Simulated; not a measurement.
# Run report: AlNi$_{3}$, single-point calculation

- system: AlNi$_{3}$ (4 atoms in the cell)
- method: DFT PBE, scalar-relativistic, plane waves, PAW, PAW set soft_1, no spin polarisation

The structure derives from a Materials Project entry. Figures and captions count atoms from 1; the log counts them from 0 in places.

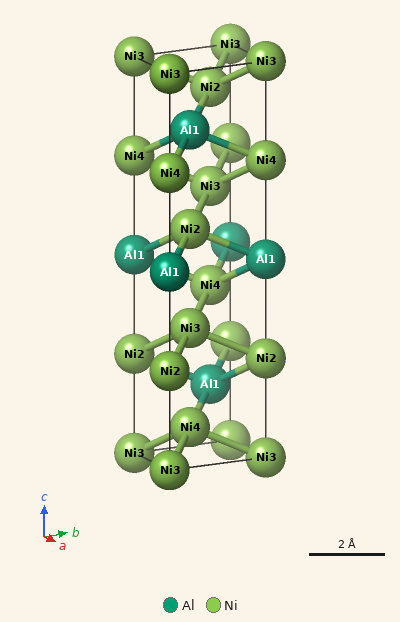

**Figure 1.** The input geometry (ball-and-stick view of the cell 3 times as large as that of the calculation, set on its symmetry axes, seen slightly off an axis; atoms are numbered from 1 in the order of the input).

The input:
```yaml
crystal:
  lattice:
    - [0.3454135894, 2.941207097, 2.941207097]
    - [2.941207097, 0.3454135894, 2.941207097]
    - [2.941207097, 2.941207097, 0.3454135894]
  atoms:
    - { symbol: Al, position: [0.5, 0.5, 0.5] }
    - { symbol: Ni, position: [0.25, 0.25, 0.25] }
    - { symbol: Ni, position: [0.0, 0.0, 0.0] }
    - { symbol: Ni, position: [0.75, 0.75, 0.75] }
basis:
  ecutwfc: 520.0
kpoints:
  mp_grid: { grid: [14, 14, 14] }
hamiltonian:
  xc: pbe
  pseudopotentials: { kind: paw, paw: { folder: soft_1 } }
scf:
  occupations: { method: gaussian, width: 0.15 }
output:
  forces: true
  stress: true
  eigenvalues: true
  write_density: true
  write_potential: true
  elf: true
  volumetric_format: npy
```

Run on 4 threads of Arm Neoverse N1, 98 GiB of memory available, shared host.

Command:
```bash
dft run input.yaml --threads 4 --pin off --max-ram 8192MiB --backend cpu --events-out ev --progress --plain --runs-dir out
```

The program's output:
```
Engine: dft, aarch64-unknown-linux-gnu
Pseudopotentials: kind: paw
Pseudopotential: Al, paw, valence charge 3, recommended cutoff 420 eV (normal), [file]
Pseudopotential: Ni, paw, valence charge 18, recommended cutoff 420 eV (normal), [file]
Functional definition: PBE
  parameter kappa = 0.804
  parameter beta = 0.06672455060314922
  exchange = pbe_x(kappa = kappa, mu = beta*pi^2/3)
  correlation = pbe_c(beta = beta)
Crystal: 4 atoms, lattice volume = 41.964 Å³
Basis set: ecut = 520 eV, 1117 PW (Γ), exchange–correlation on 64×64×64 points (8 copies of the dense FFT grid, shifted against one another)
Bands: 35, of which v1, the nominal top of the filled ones, is band 29 counted from 1 (28 counted from 0)
Symmetry: 12 space group operations
Space group: R-3m (ITA 166), of the structure as read, at distance tolerance 3.5e-5 Å
k-points: 288 of 2744
Non-local potential: Al, projectors of the file, l = 0: 2, l = 1: 2, l = 2: 1
Non-local potential: Ni, projectors of the file, l = 0: 3, l = 1: 2, l = 2: 3, l = 3: 1
PAW form: soft (Blöchl's): semilocal exchange-correlation on the pseudo side does not see the compensation charge
PAW one-centre angular grid: Al, 110 points (default); XC on 64 Gauss nodes
PAW one-centre angular grid: Ni, 590 points (default); XC on 64 Gauss nodes
Initial density: superposition of atomic densities (chi_scale 0.1, normalization cell, long waves kept (reshape's long-wave potential 0.00 eV rms))
Initial wavefunctions: pseudopotential atomic-orbital guess
Functional: x = pbe(κ = 0.804, μ = 0.2195149727645171), c = pbe(β = 0.06672455060314922)
SCF iter   1: F=—  HF=-18057.711861 eV  |F-HF|=—  |Δ(HF+E_count)|=         —  Δρ=7.35e-2  dr2=1.93e0  ethr=3.10e-3  ⟨swp⟩=5.1  Hψ=34943  notcnv=0
preconditioner: auto → Kerker (q_TF=auto, 2.871 Å⁻¹)  [metal: Δε(μ)=0.012 eV  Ē_g=8.193 eV  σ=0.150 eV  W_gap=0.04  n_scr=14 (ndim 8)  ℏωp=32.9 eV  f_vac=0.000  D(μ)=2.10/eV (n_scr^D=14)]
SCF iter   2: F=—  HF=-18057.397552 eV  |F-HF|=—  |Δ(HF+E_count)|=   3.14e-1  Δρ=3.04e-2  dr2=5.31e-1  ethr=3.10e-3  ⟨swp⟩=2.2  Hψ=13799  notcnv=0  defer=411
SCF iter   3: F=—  HF=-18057.239746 eV  |F-HF|=—  |Δ(HF+E_count)|=   1.58e-1  Δρ=1.86e-2  dr2=1.80e-1  ethr=9.32e-4  ⟨swp⟩=2.0  Hψ=11539  notcnv=0  defer=411
SCF iter   4: F=—  HF=-18057.191627 eV  |F-HF|=—  |Δ(HF+E_count)|=   4.81e-2  Δρ=4.86e-3  dr2=7.73e-3  ethr=3.16e-4  ⟨swp⟩=2.0  Hψ=15455  notcnv=0  defer=409
SCF iter   5: F=—  HF=-18057.190832 eV  |F-HF|=—  |Δ(HF+E_count)|=   7.95e-4  Δρ=1.50e-3  dr2=1.25e-3  ethr=1.36e-5  ⟨swp⟩=2.5  Hψ=19746  notcnv=0  defer=396
SCF iter   6: F=—  HF=-18057.190518 eV  |F-HF|=—  |Δ(HF+E_count)|=   3.14e-4  Δρ=3.57e-4  dr2=4.01e-5  ethr=2.19e-6  ⟨swp⟩=2.0  Hψ=13656  notcnv=0  defer=396
SCF iter   7: F=—  HF=-18057.190505 eV  |F-HF|=—  |Δ(HF+E_count)|=   1.31e-5  Δρ=1.84e-4  dr2=6.07e-6  ethr=7.04e-8  ⟨swp⟩=2.0  Hψ=17942  notcnv=0  defer=396
SCF iter   8: F=—  HF=-18057.190502 eV  |F-HF|=—  |Δ(HF+E_count)|=   2.79e-6  Δρ=5.67e-5  dr2=1.04e-6  ethr=1.06e-8  ⟨swp⟩=2.2  Hψ=14389  notcnv=0  defer=396
SCF iter   9: F=-18057.190502 eV  HF=-18057.190502 eV  |F-HF|=2.24e-8  |Δ(HF+E_count)|=   9.35e-8  Δρ=9.85e-6  dr2=3.49e-8  ethr=1.75e-10  ⟨swp⟩=12.1  Hψ=73013  notcnv=0
SCF 1 converged in 9 iterations: F = -18057.190502 eV  dr2 = 3.49e-8
  greatest PAW one-centre occupation: 1.001 electrons in one spin orbital (limit 2), on the Ni atom at site 2 (counted from 0), in its partial waves of l = 1
```

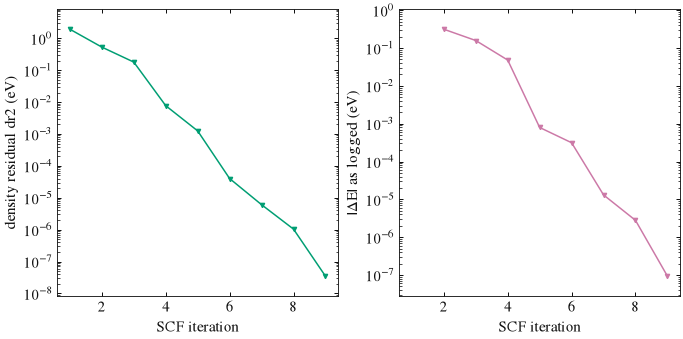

**Figure 2.** Convergence of the self-consistent field: density residual dr2 and size of the energy change against the SCF iteration. The residual falls at every step.

```
SCF converged after 9 iterations
Free energy (F): -18057.190502 eV
Harris-Foulkes:  -18057.190502 eV  (|F-HF|=2.24e-8)
Internal energy: -18057.161202 eV  (E = F + TS)
E sigma→0 (E₀):  -18057.175852 eV
Entropy (-TS):   -0.029300 eV (-7.325 meV/atom)
Fermi energy:    17.260119 eV
--- Per-component energies (eV) ---
  E_band       = -862.128706
  E_kinetic    = 1057.761368
  E_local      = -9611.772163  (includes V_loc(G=0)·N_el)
  E_nonlocal   = -337.622240
  E_hartree    = 5159.803053
  E_xc         = -381.104923
  E_vxc        = -472.489074  (∫ρ·V_xc dr)
  E_paw        = -5448.893055  (= ΣΔE_a)
  E_vpaw       = -1817.630076  (= ΣTr[D̂ρ^β])
  E_aug_tail   = 0.001194  (compensation charges beyond the density's cutoff)
  E_ewald      = -8495.334436
  E_smearing   = -0.029300  (= −TS)
  E_closure    = -0.000000  (closes the sum)
  Σ components = -18057.190502   (vs F -18057.190502, Δ=0.00e0)
--- Forces (eV/Å), atoms counted from 1 ---
  atom   1  Al    -0.00000000    -0.00000000    -0.00000000
  atom   2  Ni    -0.12440677    -0.12440677    -0.12440677
  atom   3  Ni     0.00000000     0.00000000     0.00000000
  atom   4  Ni     0.12440677     0.12440677     0.12440677
  max |Σ_I F_I| component: 4.16e-17 eV/Å
--- Stress (GPa, compression-positive) ---
       24.978464     -14.830058     -14.830058
      -14.830058      24.978464     -14.830058
      -14.830058     -14.830058      24.978464
  P = ⅓ Tr σ = 24.9785 GPa (249.785 kbar)
--- Band table (eV; the first three rows and the last of 288) ---
  k-point 0: bands = ["-85.8530", "-85.8407", "-85.5830", "-46.3171", "-46.3171", "-46.3063", "-46.3063", "-46.2390", "-46.2056", "-45.9967", "-45.9967", "-45.9608", "6.6855", "13.1550", "13.3687", "13.3687", "13.7170", "13.7170", "14.4833", "14.4833", "14.5876", "16.1653", "16.2857", "16.2857", "16.5853", "16.5853", "16.9088", "16.9088", "20.5257", "21.5551", "23.8194", "23.8194", "24.0132", "24.0132", "25.9284"]
  k-point 1: bands = ["-85.8527", "-85.8408", "-85.5832", "-46.3197", "-46.3193", "-46.3047", "-46.3037", "-46.2391", "-46.2058", "-45.9970", "-45.9961", "-45.9601", "6.7718", "13.1184", "13.3727", "13.4202", "13.6829", "13.7720", "14.4864", "14.5100", "14.5648", "16.1495", "16.2004", "16.2288", "16.6037", "16.6204", "16.8754", "16.8854", "20.4391", "21.7081", "22.8202", "23.3461", "24.1862", "24.3916", "25.8362"]
  k-point 2: bands = ["-85.8518", "-85.8411", "-85.5838", "-46.3239", "-46.3238", "-46.3017", "-46.2995", "-46.2396", "-46.2069", "-45.9978", "-45.9946", "-45.9584", "7.0286", "13.0652", "13.4015", "13.4412", "13.6763", "13.9126", "14.4970", "14.5002", "14.5532", "15.9556", "16.1022", "16.1047", "16.6475", "16.6792", "16.7809", "16.8394", "20.2758", "21.2093", "22.3927", "22.8444", "23.9163", "24.3629", "25.1521"]
  k-point 287: bands = ["-85.8487", "-85.8444", "-85.5837", "-46.3300", "-46.3300", "-46.2940", "-46.2940", "-46.2199", "-46.2198", "-45.9961", "-45.9961", "-45.9663", "9.1414", "9.9047", "13.5555", "13.5555", "14.0853", "14.0853", "14.5081", "14.7242", "14.7242", "15.2723", "15.2723", "15.4481", "16.7070", "16.7070", "16.9107", "16.9107", "17.0911", "22.8543", "22.8543", "23.3483", "23.3483", "24.7371", "27.1975"]
```

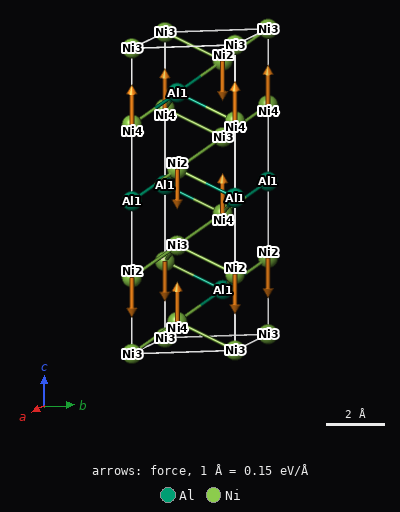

**Figure 3.** Forces on the atoms as orange arrows (ball-and-stick view of the cell 3 times as large as that of the calculation, set on its symmetry axes, seen slightly off an axis; atoms are numbered from 1 in the order of the input). The largest act on Ni2, Ni4 (0.22 eV/Å). The geometry is not a stationary point of this energy.

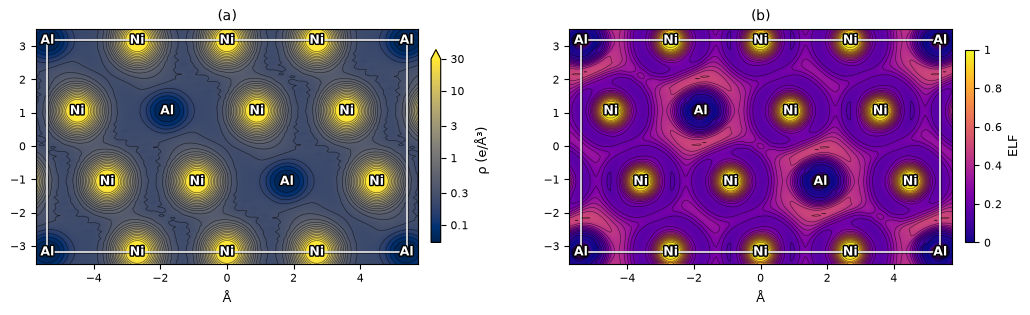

**Figure 4.** (a) valence electron density; (b) electron localisation function on the (110) plane of the conventional cell. Atoms in the plane: Al and Ni. Al–Ni (2.30 Å): ρ at the midpoint is about 0.39 e/Å³; the ELF is about 0.40 at the midpoint, as expected for nearly free electrons, as in a simple metal. Ni–Ni (2.30 Å): ρ is about 0.43 e/Å³ halfway; the ELF is about 0.20 at the midpoint; no localised pair between them. Away from the nuclei the density in this plane falls to 0.21 e/Å³ at its lowest. The strong features right at Ni lie inside the PAW spheres (semicore, d or f shells) and say nothing about bonding. The plotted fields are those of the smooth pseudo-waves, so they aren't physical inside the PAW spheres.

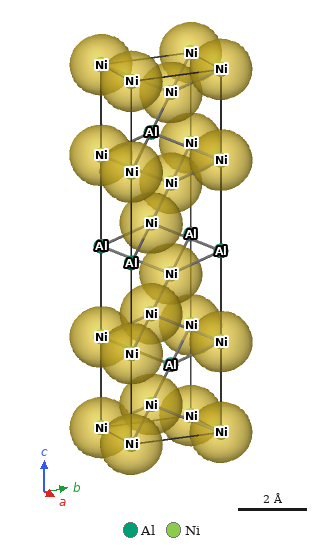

**Figure 5.** Isosurface of the valence charge density (pseudo) at 0.6 e/Å³ (yellow), seen slightly off an axis. Sticks mark near contacts. The outline is the cell set on symmetry axes. At this value the density breaks into separate islands; it holds about 80 % of the electrons treated as valence (semicore included). It is pinched off along the Al–Ni (2.30 Å) and Ni–Ni (2.30 Å) contacts. On the grid the lowest density along these lines, outside the cores, is 0.31 e/Å³ (Al–Ni, 2.30 Å) and 0.43 e/Å³ (Ni–Ni, 2.30 Å).

Results in brief:

| quantity | value |
| --- | --- |
| outcome | converged |
| space group (tolerance 0.01 Å) | R-3m (166) |
| electrons treated | 57 |
| free energy | −18057.1905 eV |
| Fermi energy | 17.260 eV |
| gap on the k-point mesh | none (metallic) |
| pressure | 24.98 GPa |
| largest force (length of the vector) | 0.215 eV/Å |
| wall time | 21 s (CPU time 81 s) |
| peak memory | 0.67 GiB |

Notes:

The run has no spin polarisation, so a magnetic state may lie lower. The cell is under a pressure of 25 GPa at this level, so it is not at its volume of zero pressure.
